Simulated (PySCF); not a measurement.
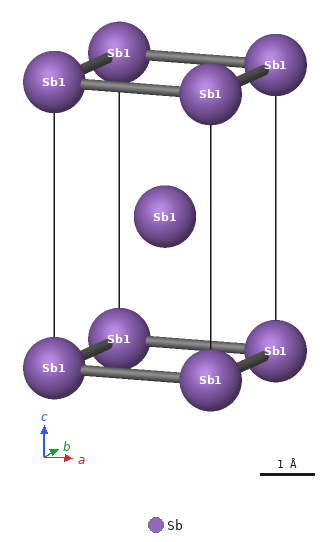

Figure 1. The input geometry (ball-and-stick view of the cell 2 times as large as that of the calculation, set on its symmetry axes, seen slightly off an axis; atoms are numbered from 1 in the order of the input). Near neighbours in the crystal (not all of them lie inside the picture): Sb has 4 Sb at 3.15 Å.

## Run report: Sb, density-of-states run (part 1 of 2)

The run: density-of-states run of Sb (I4/mmm, 1 atom in the cell). Method and program: Kohn-Sham DFT of a periodic cell in Gaussian orbitals, PBEsol, DZVP-MOLOPT-SR/GTH-PBE, no spin polarisation (PySCF 2.14.0).

The structure derives from a Materials Project entry.

## Input file
```python
import json
import numpy as np
from pyscf.pbc import gto, scf, dft, df

cell = gto.Cell()
cell.a = '''
 -1.5765401831    1.5765401831    2.7119384313
  1.5765401831   -1.5765401831    2.7119384313
  1.5765401831    1.5765401831   -2.7119384313'''
cell.atom = '''
Sb   0.0000000000    0.0000000000    0.0000000000'''
cell.unit = 'A'
cell.basis = 'DZVP-MOLOPT-SR-GTH-q5'
cell.pseudo = 'GTH-PBE-q5'
cell.ke_cutoff = 50  # hartree
cell.exp_to_discard = 0.02
cell.precision = 1e-08
cell.space_group_symmetry = True
cell.symmorphic = False
cell.max_memory = 2940  # MB
cell.verbose = 4
cell.build()

res = {}
kpts = cell.make_kpts([12, 12, 12], space_group_symmetry=True, time_reversal_symmetry=True)
cell.space_group_symmetry = False  # the mesh holds the operations; no search on the supercells of the integral code
mf = dft.KRKS(cell, kpts, xc='pbesol')
mf = mf.multigrid_numint()
mf = mf.smearing(sigma=0.00183747, method='fermi')  # hartree
mf.conv_tol = 1e-07
mf.max_cycle = 60

mf.kernel()
res.update(converged=bool(mf.converged), e_tot=mf.e_tot, nelec=cell.nelectron, nao=cell.nao, mesh=list(map(int, cell.mesh)), a=cell.lattice_vectors().tolist(), coords=cell.atom_coords().tolist(),
           mo_energy=[np.real(x).tolist() for x in mf.mo_energy], mo_occ=[np.real(x).tolist() for x in mf.mo_occ])
res.update(e_free=mf.e_free, e_zero=mf.e_zero)
res.update(kpts=kpts.kpts_scaled_ibz.tolist(), weights=kpts.weights_ibz.tolist())
res['parts'] = {k: float(np.real(v)) for k, v in mf.scf_summary.items() if np.isscalar(v)}
json.dump(res, open('results.json', 'w'))
if not mf.converged:
    raise SystemExit('SCF not converged')

print('levels (eV)')
for i, kp in enumerate(res['kpts'][:40]):
    print('k %7.4f %7.4f %7.4f  ' % tuple(kp), ' '.join('%.3f' % (x * 27.211386) for x in res['mo_energy'][i][:8]))

mf = mf.to_khf()  # unfold to the whole mesh
kpts = mf.kpts
# Mulliken populations
dm, s = np.asarray(mf.make_rdm1()), np.asarray(mf.get_ovlp())
sites = cell.aoslice_by_atom()[:, 2:]
tot = np.einsum('kij,kji->i', dm, s).real / len(kpts)
res['mulliken'] = [cell.atom_charge(i) - tot[a0:a1].sum() for i, (a0, a1) in enumerate(sites)]
print('Mulliken charges', np.round(res['mulliken'], 5))

# density of states, Gaussians of 0.15 eV
e = np.asarray(mf.mo_energy).real.reshape(1, -1) * 27.211386
ef = mf.get_fermi()
ef = np.max(ef) * 27.211386
x = np.arange(-15, 10.01, 0.1) + round(ef, 1)
dos = np.exp(-((x[:, None, None] - e) / 0.15) ** 2 / 2).sum(-1).T / (0.15 * np.sqrt(2 * np.pi) * len(kpts)) * 2
res.update(dos_e=x.tolist(), dos=dos.tolist())
for a, b in zip(x[::5], dos.T[::5]):
    print('%8.2f' % a, ' '.join('%9.4f' % y for y in b))

# density on a uniform mesh
grids = dft.gen_grid.UniformGrids(cell)
grids.mesh = [19, 19, 19]
grids.build()
ni = dft.numint.KNumInt()
rho = [ni.get_rho(cell, x, grids, kpts) for x in [dm]]
np.save('rho.npy', np.reshape(rho, (-1, *grids.mesh)))
res['done'] = True
json.dump(res, open('results.json', 'w'))
```

Hardware: 2 threads of AMD EPYC (Zen 3), 189 GiB of memory available, shared host.

Launched with:
```bash
OMP_NUM_THREADS=2 python -u run.py > log
```

## The program's output
```
UserWarning: Electron number 5 and spin 0 are not consistent in cell

  warnings.warn('Electron number %d and spin %d are not consistent '
Discarded 0 diffused primitive functions, 0 contracted functions

PySCF version 2.14.0

[INPUT] verbose = 4
[INPUT] num. atoms = 1
[INPUT] num. electrons = 5
[INPUT] charge = 0
[INPUT] spin (= nelec alpha-beta = 2S) = 0
[INPUT] symmetry False subgroup None
[INPUT] Mole.unit = A
[INPUT] Symbol           X                Y                Z      unit          X                Y                Z       unit  Magmom
[INPUT]  1 Sb     0.000000000000   0.000000000000   0.000000000000 AA    0.000000000000   0.000000000000   0.000000000000 Bohr   0.0

nuclear repulsion = -6.36206231732943
number of shells = 3
number of NR pGTOs = 45
number of NR cGTOs = 13
basis = DZVP-MOLOPT-SR-GTH-q5
ecp = {}
lattice vectors  a1 [-2.979229170, 2.979229170, 5.124820902]
                 a2 [2.979229170, -2.979229170, 5.124820902]
                 a3 [2.979229170, 2.979229170, -5.124820902]
dimension = 3
low_dim_ft_type = None
Cell volume = 181.948
exp_to_discard = 0.02
rcut = 28.204775125294955 (nimgs = [6 6 7])
precision = 1e-08
pseudo = GTH-PBE-q5
ke_cutoff = 50
    = [23 23 23] mesh (12167 PWs)
[Cell] Point group symbol:  4/mmm
time reversal: False
k-points in IBZ                         weights
  0:  0.000000,  0.000000,  0.000000    1/1728
  1:  0.500000,  0.000000,  0.500000    4/1728
  2:  0.500000,  0.500000,  0.000000    2/1728
  3:  0.500000,  0.500000,  0.500000    1/1728
  4:  0.583333, -0.000000,  0.416667    8/1728
  5:  0.583333,  0.416667,  0.000000    4/1728
  6:  0.583333,  0.416667,  0.500000    4/1728
  7:  0.583333,  0.416667,  0.583333    4/1728
  8:  0.583333,  0.500000,  0.500000    8/1728
  9:  0.583333,  0.583333,  0.416667    2/1728
 10:  0.666667,  0.000000,  0.333333    8/1728
 11:  0.666667,  0.333333,  0.000000    4/1728
 12:  0.666667,  0.333333,  0.500000    4/1728
 13:  0.666667,  0.333333,  0.583333    8/1728
 14:  0.666667,  0.333333,  0.666667    4/1728
 15:  0.666667,  0.416667,  0.500000    16/1728
 16:  0.666667,  0.416667,  0.583333    8/1728
 17:  0.666667,  0.500000,  0.416667    8/1728
 18:  0.666667,  0.500000,  0.500000    8/1728
 19:  0.666667,  0.583333,  0.416667    8/1728
 20:  0.666667,  0.666667,  0.333333    2/1728
 21:  0.666667,  0.666667,  0.666667    8/1728
 22:  0.750000,  0.000000,  0.250000    8/1728
 23:  0.750000,  0.000000,  0.666667    16/1728
 24:  0.750000,  0.250000,  0.000000    4/1728
 25:  0.750000,  0.250000,  0.500000    4/1728
 26:  0.750000,  0.250000,  0.583333    8/1728
 27:  0.750000,  0.250000,  0.666667    8/1728
 28:  0.750000,  0.250000,  0.750000    4/1728
 29:  0.750000,  0.333333,  0.500000    16/1728
 30:  0.750000,  0.333333,  0.583333    16/1728
 31:  0.750000,  0.333333,  0.666667    8/1728
 32:  0.750000,  0.416667,  0.416667    8/1728
 33:  0.750000,  0.416667,  0.500000    16/1728
 34:  0.750000,  0.416667,  0.583333    8/1728
 35:  0.750000,  0.500000,  0.416667    16/1728
 36:  0.750000,  0.500000,  0.500000    8/1728
 37:  0.750000,  0.500000,  0.750000    16/1728
 38:  0.750000,  0.583333,  0.333333    8/1728
 39:  0.750000,  0.583333,  0.416667    8/1728
 40:  0.750000,  0.583333,  0.666667    16/1728
 41:  0.750000,  0.666667,  0.333333    8/1728
 42:  0.750000,  0.666667,  0.583333    16/1728
 43:  0.750000,  0.750000,  0.250000    2/1728
 44:  0.750000,  0.750000,  0.500000    8/1728
 45:  0.750000,  0.750000,  0.750000    2/1728
 46:  0.833333,  0.000000,  0.166667    8/1728
 47:  0.833333,  0.000000,  0.583333    8/1728
 48:  0.833333,  0.000000,  0.666667    16/1728
 49:  0.833333,  0.000000,  0.750000    16/1728
 50:  0.833333,  0.166667,  0.000000    4/1728
 51:  0.833333,  0.166667,  0.500000    4/1728
 52:  0.833333,  0.166667,  0.583333    8/1728
 53:  0.833333,  0.166667,  0.666667    8/1728
 54:  0.833333,  0.166667,  0.750000    8/1728
 55:  0.833333,  0.166667,  0.833333    4/1728
 56:  0.833333,  0.250000,  0.500000    16/1728
 57:  0.833333,  0.250000,  0.583333    16/1728
 58:  0.833333,  0.250000,  0.666667    16/1728
 59:  0.833333,  0.250000,  0.750000    8/1728
 60:  0.833333,  0.333333,  0.416667    8/1728
 61:  0.833333,  0.333333,  0.500000    16/1728
 62:  0.833333,  0.333333,  0.583333    16/1728
 63:  0.833333,  0.333333,  0.666667    8/1728
 64:  0.833333,  0.333333,  0.833333    16/1728
 65:  0.833333,  0.416667,  0.416667    16/1728
 66:  0.833333,  0.416667,  0.500000    16/1728
 67:  0.833333,  0.416667,  0.583333    8/1728
 68:  0.833333,  0.416667,  0.750000    16/1728
 69:  0.833333,  0.500000,  0.333333    8/1728
 70:  0.833333,  0.500000,  0.416667    16/1728
 71:  0.833333,  0.500000,  0.500000    8/1728
 72:  0.833333,  0.500000,  0.666667    16/1728
 73:  0.833333,  0.583333,  0.333333    16/1728
 74:  0.833333,  0.583333,  0.416667    8/1728
 75:  0.833333,  0.583333,  0.583333    16/1728
 76:  0.833333,  0.666667,  0.250000    8/1728
 77:  0.833333,  0.666667,  0.333333    8/1728
 78:  0.833333,  0.666667,  0.500000    16/1728
 79:  0.833333,  0.666667,  0.750000    8/1728
 80:  0.833333,  0.666667,  0.833333    8/1728
 81:  0.833333,  0.750000,  0.250000    8/1728
 82:  0.833333,  0.750000,  0.416667    16/1728
 83:  0.833333,  0.750000,  0.750000    16/1728
 84:  0.833333,  0.750000,  0.833333    16/1728
 85:  0.833333,  0.833333,  0.166667    2/1728
 86:  0.833333,  0.833333,  0.333333    8/1728
 87:  0.833333,  0.833333,  0.666667    4/1728
 88:  0.833333,  0.833333,  0.750000    8/1728
 89:  0.833333,  0.833333,  0.833333    8/1728
 90:  0.916667,  0.000000,  0.083333    8/1728
 91:  0.916667,  0.000000,  0.583333    16/1728
 92:  0.916667,  0.000000,  0.666667    16/1728
 93:  0.916667, -0.000000,  0.750000    16/1728
 94:  0.916667,  0.000000,  0.833333    16/1728
 95:  0.916667,  0.083333, -0.000000    4/1728
 96:  0.916667,  0.083333,  0.500000    4/1728
 97:  0.916667,  0.083333,  0.583333    8/1728
 98:  0.916667,  0.083333,  0.666667    8/1728
 99:  0.916667,  0.083333,  0.750000    8/1728
100:  0.916667,  0.083333,  0.833333    8/1728
101:  0.916667,  0.083333,  0.916667    4/1728
102:  0.916667,  0.166667,  0.500000    16/1728
103:  0.916667,  0.166667,  0.583333    16/1728
104:  0.916667,  0.166667,  0.666667    16/1728
105:  0.916667,  0.166667,  0.750000    16/1728
106:  0.916667,  0.166667,  0.833333    8/1728
107:  0.916667,  0.166667,  0.916667    16/1728
108:  0.916667,  0.250000,  0.416667    8/1728
109:  0.916667,  0.250000,  0.500000    16/1728
110:  0.916667,  0.250000,  0.583333    16/1728
111:  0.916667,  0.250000,  0.666667    16/1728
112:  0.916667,  0.250000,  0.750000    8/1728
113:  0.916667,  0.250000,  0.833333    16/1728
114:  0.916667,  0.333333,  0.416667    16/1728
115:  0.916667,  0.333333,  0.500000    16/1728
116:  0.916667,  0.333333,  0.583333    16/1728
117:  0.916667,  0.333333,  0.666667    8/1728
118:  0.916667,  0.333333,  0.750000    16/1728
119:  0.916667,  0.416667,  0.333333    8/1728
120:  0.916667,  0.416667,  0.416667    16/1728
121:  0.916667,  0.416667,  0.500000    16/1728
122:  0.916667,  0.416667,  0.583333    8/1728
123:  0.916667,  0.416667,  0.666667    16/1728
124:  0.916667,  0.416667,  0.833333    8/1728
125:  0.916667,  0.500000,  0.333333    16/1728
126:  0.916667,  0.500000,  0.416667    16/1728
127:  0.916667,  0.500000,  0.500000    8/1728
128:  0.916667,  0.500000,  0.583333    16/1728
129:  0.916667,  0.500000,  0.833333    16/1728
130:  0.916667,  0.583333,  0.250000    8/1728
131:  0.916667,  0.583333,  0.333333    16/1728
132:  0.916667,  0.583333,  0.416667    8/1728
133:  0.916667,  0.583333,  0.500000    16/1728
134:  0.916667,  0.583333,  0.750000    8/1728
135:  0.916667,  0.583333,  0.833333    16/1728
136:  0.916667,  0.583333,  0.916667    8/1728
137:  0.916667,  0.666667,  0.250000    16/1728
138:  0.916667,  0.666667,  0.333333    8/1728
139:  0.916667,  0.666667,  0.416667    16/1728
140:  0.916667,  0.666667,  0.750000    16/1728
141:  0.916667,  0.666667,  0.833333    16/1728
142:  0.916667,  0.666667,  0.916667    16/1728
143:  0.916667,  0.750000,  0.166667    8/1728
144:  0.916667,  0.750000,  0.250000    8/1728
145:  0.916667,  0.750000,  0.333333    16/1728
146:  0.916667,  0.750000,  0.666667    8/1728
147:  0.916667,  0.750000,  0.750000    16/1728
148:  0.916667,  0.750000,  0.833333    16/1728
149:  0.916667,  0.750000,  0.916667    16/1728
150:  0.916667,  0.833333,  0.166667    8/1728
151:  0.916667,  0.833333,  0.250000    16/1728
152:  0.916667,  0.833333,  0.666667    16/1728
153:  0.916667,  0.833333,  0.750000    16/1728
154:  0.916667,  0.833333,  0.833333    16/1728
155:  0.916667,  0.833333,  0.916667    16/1728
156:  0.916667,  0.916667,  0.083333    2/1728
157:  0.916667,  0.916667,  0.166667    8/1728
158:  0.916667,  0.916667,  0.583333    4/1728
159:  0.916667,  0.916667,  0.666667    8/1728
160:  0.916667,  0.916667,  0.750000    8/1728
161:  0.916667,  0.916667,  0.833333    8/1728
162:  0.916667,  0.916667,  0.916667    8/1728

******** <class 'pyscf.pbc.scf.smearing.SmearingKsymAdaptedKRKS'> ********
method = SmearingKsymAdaptedKRKS
initial guess = minao
damping factor = 0
level_shift factor = 0
DIIS = <class 'pyscf.scf.diis.CDIIS'>
diis_start_cycle = 1
diis_space = 8
diis_damp = 0
SCF conv_tol = 1e-07
SCF conv_tol_grad = None
SCF max_cycles = 60
direct_scf = True
direct_scf_tol = 1e-13
```

Time and hardware: the PySCF run behind this needed 3.3 min of wall time on 2 threads of AMD EPYC (Zen 3). The machine was shared with other jobs, which can slow a run.
